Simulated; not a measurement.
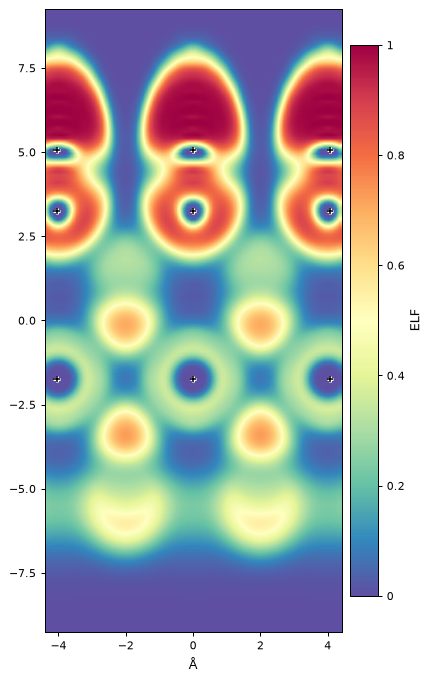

The ELF on a plane through atoms (crosses mark nuclei in the plane).

Method: DFT PBEsol, scalar-relativistic, plane waves, PAW.

Candidates:
A. Sn₃BS₃ (slab), a = 4.06 Å, b = 4.06 Å, c = 27.28 Å, α = 90.00°, β = 90.00°, γ = 120.00°. The program warned that a starting moment wasn't kept; spin-polarised, but the moments vanished.
B. AlNi (slab), a = 2.86 Å, b = 4.05 Å, c = 25.12 Å, α = 90.00°, β = 90.00°, γ = 90.00°. Not relaxed (largest force component 0.7 eV/Å); computed without spin polarisation.

### Which candidate gave the map?

Candidate A: Sn₃BS₃ on the (010) plane of the calculation cell, a cut from vacuum to vacuum, which holds Sn, S and B. B–S (1.81 Å): the ELF peaks at about 0.90 between the atoms.

Wall times: PBEsol single point (12 atoms), 79 s; PBEsol relaxation (7 atoms), 3.4 min. They ran on 2 threads of Intel Xeon Platinum 8259CL (Skylake/Cascade Lake). This isn't a like-for-like benchmark. The hosts were shared, and the program was a development build.
